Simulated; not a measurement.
System MgZnO2 (space group P3m1, No. 156); source of the atomic positions: the input geometry of an electronic-structure calculation (not necessarily at equilibrium).

```cif
data_structure
_symmetry_space_group_name_H-M 'P3m1'
_symmetry_Int_Tables_number 156
_cell_length_a 3.3057
_cell_length_b 3.3057
_cell_length_c 5.2091
_cell_angle_alpha 90.000
_cell_angle_beta 90.000
_cell_angle_gamma 120.000
_cell_volume 49.30
loop_
_atom_site_label
_atom_site_type_symbol
_atom_site_symmetry_multiplicity
_atom_site_Wyckoff_symbol
_atom_site_fract_x
_atom_site_fract_y
_atom_site_fract_z
_atom_site_occupancy
Mg1 Mg 1 b 0.33333 0.66667 0.49674 1
Zn1 Zn 1 c 0.66667 0.33333 0.00318 1
O1 O 1 b 0.33333 0.66667 0.88273 1
O2 O 1 c 0.66667 0.33333 0.38934 1
```

Describe the stacking along c, with columns A (0, 0), B (1/3, 2/3), C (2/3, 1/3) of the hexagonal mesh.

Zn(C) – O(C) – Mg(B) – O(B) (four layers in 5.21 Å).

O layers alone: CB, the hexagonal close-packed type.

Mg: one tetrahedral site; Zn: one tetrahedral site (per hexagonal cell).

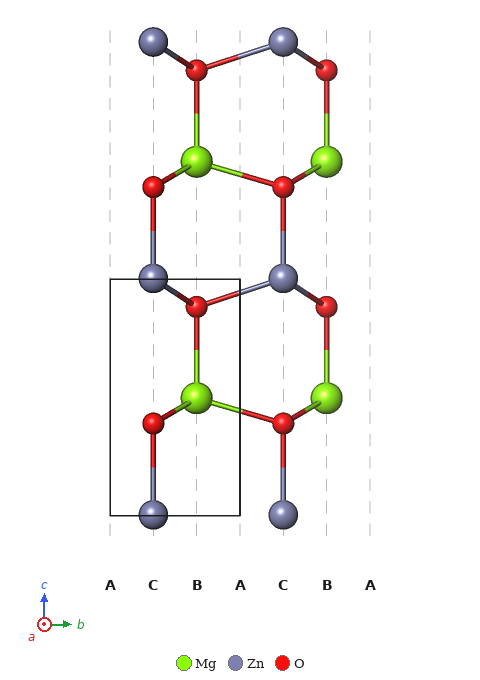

Projection along an edge of the hexagonal mesh, stacking direction c upwards. The dashed lines mark the three columns A (0, 0), B (1/3, 2/3) and C (2/3, 1/3). The sequence starts with the first layer at or above the cell's origin.

Run time: the PBE single point behind this (4 atoms in its input) took 4.9 s on one thread (processor not recorded). The program was a development build.
